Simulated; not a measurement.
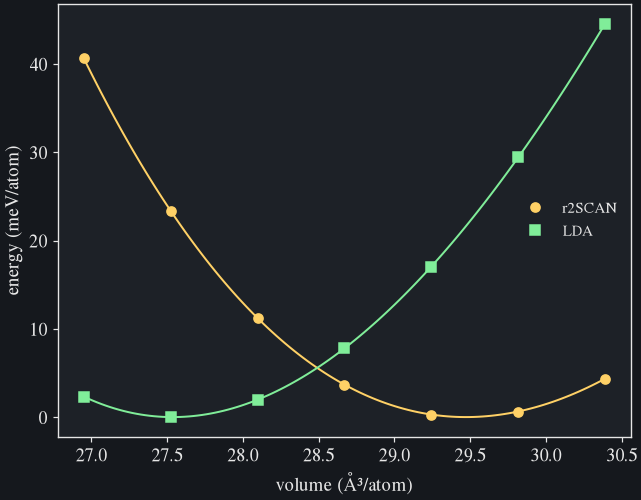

**Figure.** Energy against volume, with one curve for each functional, for PbSe (space group Fm-3m).

The fitted equilibrium volumes, smallest first, are LDA 27.537, r2SCAN 29.473 Å³/atom. The fitted bulk moduli, smallest first, are r2SCAN 51.4, LDA 57.3 GPa.

Method: all-electron LAPW DFT, no spin polarisation; energies at scaled volumes of the given cell, shape and fractions fixed, counted from the fit's minimum, third-order Birch-Murnaghan fit. All runs: no spin polarisation.

- k mesh: 8×8×8
- occupations: Fermi–Dirac
- smearing width: 0.05 eV
- potentials: all electron LAPW, scalar relativistic

Keep in mind: spin-orbit coupling left out, heavy elements.

Cost: of two timed runs behind this (inputs of 2 atoms), the shorter took 57 s of wall time and the longer 84 s, on one thread of Arm Neoverse V2. The hosts were shared, so the times are rough. The program was a development build.
